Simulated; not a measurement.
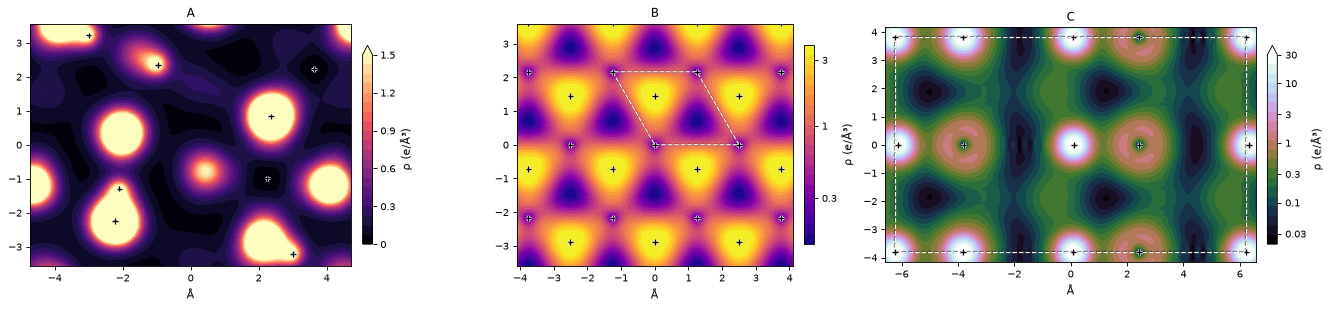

The valence electron density of 3 systems, each on a plane through atoms (crosses mark nuclei in the plane).

Theory: DFT, PBE, plane-wave PAW, default files, scalar-relativistic.

System 1: BN, the (001) plane of the conventional cell. Space group P6₃/mmc; a cell that goes back to a database of computed crystals (as listed there, or changed since), not necessarily the ambient phase; computed pressure about 3 GPa in this cell.

```xyz
4
Lattice="2.5016 0.0000 0.0000 -1.2508 2.1665 0.0000 0.0000 0.0000 7.3693" Properties=species:S:1:pos:R:3 pbc="T T T"
B     1.2508    0.7222    5.5270
B     0.0000    1.4443    1.8423
N     0.0000    0.0000    5.5270
N     0.0000    0.0000    1.8423
```

System 2: AlH3O3, the (111) plane of the conventional cell. Space group P2₁2₁2₁; not relaxed (largest force 1.4 eV/Å); computed pressure about 15 GPa in this cell.

```
Al H O
1.0
     4.91159    0.00000    0.00000
     0.00000    4.98553    0.00000
     0.00000    0.00000    7.25560
Al H O
4 12 12
Cartesian
  3.6926 2.4913 0.0026
  1.2368 0.0015 7.2530
  1.2190 4.9840 3.6252
  3.6747 2.4943 3.6304
  2.2833 3.9759 1.8380
  4.7391 3.5024 5.4176
  2.6282 1.4831 1.7898
  0.1724 1.0096 5.4658
  1.4047 2.7009 3.7748
  3.8605 4.7774 3.4808
  3.5069 0.2081 7.1086
  1.0511 2.2846 0.1470
  4.5166 4.1430 1.4614
  2.0608 3.3353 5.7942
  0.3950 1.6503 2.1664
  2.8508 0.8425 5.0892
  1.8046 4.8014 1.8144
  4.2604 2.6769 5.4412
  3.1070 2.3086 1.8134
  0.6512 0.1841 5.4422
  4.4961 4.0967 3.1994
  2.0403 3.3816 4.0562
  0.4155 1.6039 0.4284
  2.8713 0.8888 6.8272
  4.5502 4.0845 0.4649
  2.0944 3.3937 6.7907
  0.3614 1.5918 3.1629
  2.8172 0.9010 4.0927
```

System 3: Zn16SeS15 (cell with a defect), the (11̄0) plane of the calculation cell. Computed pressure about 3 GPa in this cell.

```xyz
32
Lattice="7.6220 0.0000 0.0000 -3.8110 6.6008 0.0000 0.0000 0.0000 12.4680" Properties=species:S:1:pos:R:3 pbc="T T T"
Zn    0.0000    2.2003   12.3977
Zn    0.0000    2.2003    6.2587
Zn   -1.9026    5.5024    0.0318
Zn   -1.9117    5.4971    6.2781
Zn    3.8110    2.1970    0.0318
Zn    3.8110    2.2075    6.2781
Zn    1.9026    5.5024    0.0318
Zn    1.9117    5.4971    6.2781
Zn    1.9601    1.0686    3.1838
Zn    1.9097    1.0977    9.3666
Zn    0.0000    4.4636    3.1838
Zn    0.0000    4.4055    9.3666
Zn    5.6619    1.0686    3.1838
Zn    5.7122    1.0977    9.3666
Zn    3.8110    4.4006    3.1522
Zn    3.8110    4.4006    9.3989
Se    0.0000    2.2003    2.3535
S     0.0000    2.2003    8.5962
S    -1.9078    5.4994    2.3667
S    -1.9124    5.4968    8.6055
S     3.8110    2.2030    2.3667
S     3.8110    2.2082    8.6055
S     1.9078    5.4994    2.3667
S     1.9123    5.4968    8.6055
S     1.9146    1.0949    5.5102
S     1.9198    1.0919   11.6946
S     0.0000    4.4111    5.5102
S     0.0000    4.4170   11.6946
S     5.7073    1.0949    5.5102
S     5.7022    1.0919   11.6946
S     3.8110    4.4006    5.4854
S     3.8110    4.4006   11.7309
```

Match each panel to its system.

Panel A is system 2, AlH3O3: the plane holds Al, H and O. O–H (0.97 Å): ρ at the midpoint is about 3.8 e/Å³. Panel B is system 1, BN: the plane holds B and N. B–N (1.44 Å): ρ is about 1.8 e/Å³ halfway. Panel C is system 3, Zn16SeS15: the plane holds Zn, Se and S. Zn–S (2.34 Å): ρ at the midpoint is about 0.52 e/Å³, with its minimum of 0.44 e/Å³ about 1.1 Å from Zn.

Timing: 3 timed runs behind this (inputs of 4 to 32 atoms) took 1.5 s to 6.5 min of wall time each, on 1 to 4 threads of various Arm Neoverse and Intel Xeon processors. Launch command of the longest: `dft run input.yaml --threads 1 --pin off --max-ram 3072MiB --backend cpu --events-out ev --progress --plain --runs-dir out`. The hosts were shared, so the times are rough. The program was a development build.
